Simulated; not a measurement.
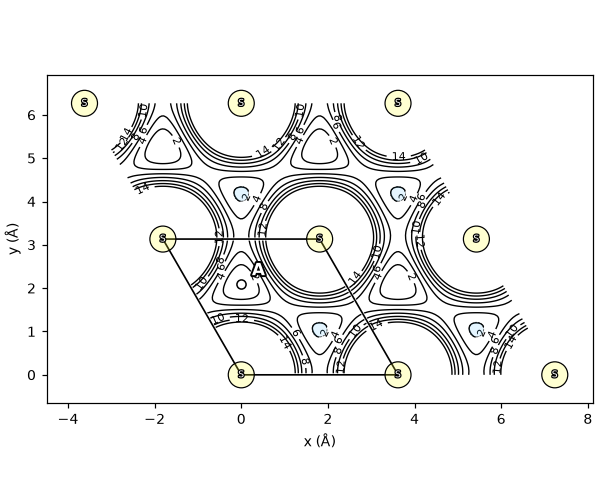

CO on a two-dimensional sheet of HfS₂ (12 atoms of substrate and one adsorbate in a 2 × 2 cell). 
- CO (O end down) is moved over the surface cell at a fixed height above a rigid substrate; the origin of the map has the adsorbate above S9; the height is held at 3.10 Å.
- Places are given modulo a cell vector. The map is drawn in real space over the plane of the surface.
- The grid has 6 × 6 points; 10 points were computed and 26 follow by symmetry.
- Places are given in fractions of the 1 × 1 surface cell.
- Energies: meV, counted from the lowest grid point.
- At a fixed height the lowest place need not be the adsorption site.
- The calculation used DFT PBE+D3(BJ), scalar-relativistic, plane waves, PAW. Settings: cutoff 420 eV, k-mesh 6×6×1, gaussian smearing 0.05 eV, no spin polarisation.

In the figure: contour lines labelled in meV (none above 14), labelled circles for the atoms of the top layer and small ones for the second layer, the outline of one cell of the 2 × 2 shown, the point A. Between grid points the surface is interpolated.

Q: Find the lowest pass out of the well at A.

A: The easiest path leads from the well at a threefold hollow over a third-layer S atom, (2/6, 4/6) of the cell vectors to the well at a threefold hollow over a second-layer Hf atom, (4/6, 2/6) of the cell vectors, about 1.7 meV higher. Its highest point lies about 5.1 meV above the bottom of the first well on the interpolated surface, at about (0.52, 0.03) of the cell vectors. Seen from the upper well the barrier is about 3.4 meV. This is the barrier on the constrained surface; relaxing the other coordinates would change it.

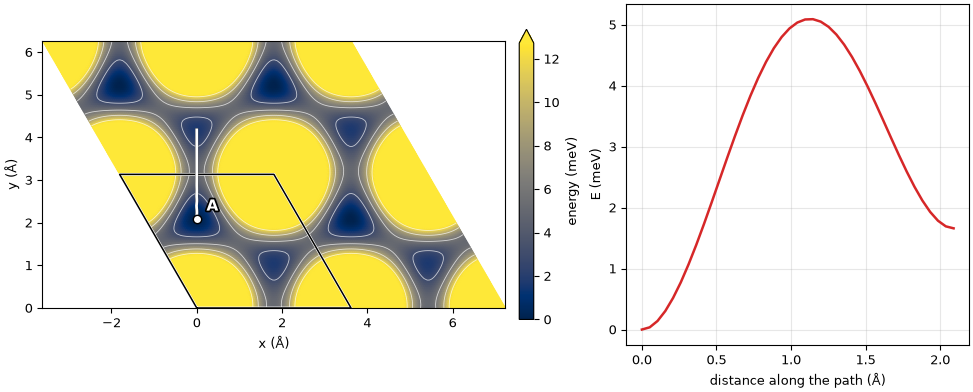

The picture shows a smooth colour map with a few white contour lines, a line along the lowest path, the outline of one cell of the 2 × 2 shown, one colour for all values above the top of the scale, the energy along the path at the right. Between grid points the surface is interpolated.

PAW datasets: the set soft_1.

Time and hardware: the run behind this (14 atoms in its input) took 32 min of wall time on one thread of Arm Neoverse V1. The command was `dft run input.yaml --threads 1 --pin off --max-ram 3072MiB --backend cpu --events-out ev --progress --plain --runs-dir out`. The host was shared, and the program was a development build.
